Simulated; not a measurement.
The cell of WO$_{3}$ (Pm-3m). The cell is taken from coordinates from a relaxation with DFT, r2SCAN, plane waves, PAW.

```xyz
4
Lattice="3.7964 0.0000 0.0000 0.0000 3.7964 0.0000 0.0000 0.0000 3.7964" Properties=species:S:1:pos:R:3 pbc="T T T"
W     0.0000    0.0000    0.0000
O     0.0000    0.0000    1.8982
O     0.0000    1.8982    0.0000
O     1.8982    0.0000    0.0000
```

Bond valence s = exp((R0 − d)/b), R0 fitted to published crystal structures with b = 0.37 Å; R0 in Å: W6+–O 1.913.

Q: Calculate the bond-valence sums (anions within 5 Å).

A:
| site | x, y, z | formal valence | bond-valence sum | difference |
| --- | --- | --- | --- | --- |
| W1 | 0.000, 0.000, 0.000 | +6 | 6.29 | 0.29 |
| O1 | 0.000, 0.000, 0.500 | −2 | 2.10 | 0.10 |

The global instability index (root mean square of the differences over all atoms) is 0.17 v.u.: moderate strain, common in real structures.

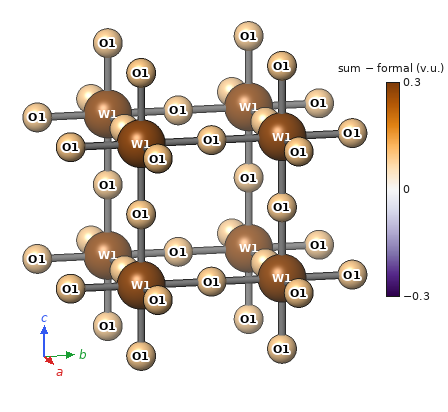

Atoms coloured by sum less the size of the formal valence, view slightly off an axis.

The r2SCAN relaxation behind this (4 atoms in its input) needed 7.9 s of wall time on 2 threads of Arm Neoverse V1, with a peak memory of 0.44 GiB. The host was shared with other jobs. The program was a development build.
